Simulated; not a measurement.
The structure in question:

```
Si W
1.0
     3.82489    0.00000    0.00000
    -1.91244    3.31245    0.00000
     0.00000    0.00000   29.28328
Si W
8 1
Direct
  0.66667 0.33333 0.29896
  0.33333 0.66667 0.32617
  0.33333 0.66667 0.40694
  0.66667 0.33333 0.43416
  0.66496 0.33504 0.51505
  0.33154 0.66846 0.54220
  0.32989 0.67011 0.62155
  0.66345 0.33655 0.66267
  0.33022 0.66978 0.70104
```

Q: What does this file describe?

A: It has the composition Si$_{8}$W. Content of the cell: 8 Si, 1 W (Z = 1).

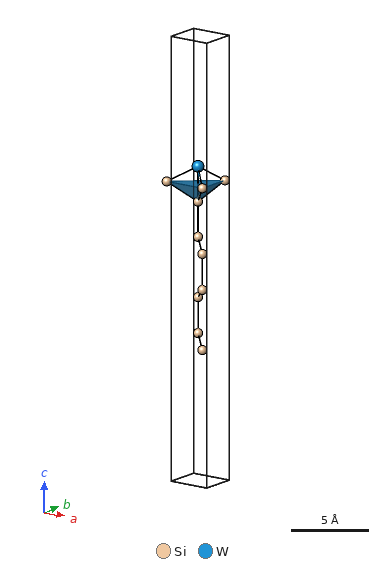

Polyhedral representation of a periodic structure, projected slightly off an axis. The frame is the simulation cell; atoms at its boundary are shown with their periodic copies. Some neighbours outside the box are added. Colours: silicon light orange, tungsten blue.

Provenance: a structure based on an entry of the Materials Project, from which, or from its relaxed cell, a slab was cut and an adsorbate added. The atoms were relaxed in a fixed cell with DFT PBEsol, scalar-relativistic, plane waves, PAW, but for four held in place.

Run time: the PBEsol relaxation behind this (9 atoms in its input) needed 3.9 min of wall time on 2 threads of Intel Xeon 6975P-C (Granite Rapids), with a peak memory of 1 GiB. The host was shared, so the time is rough. The program was a development build.
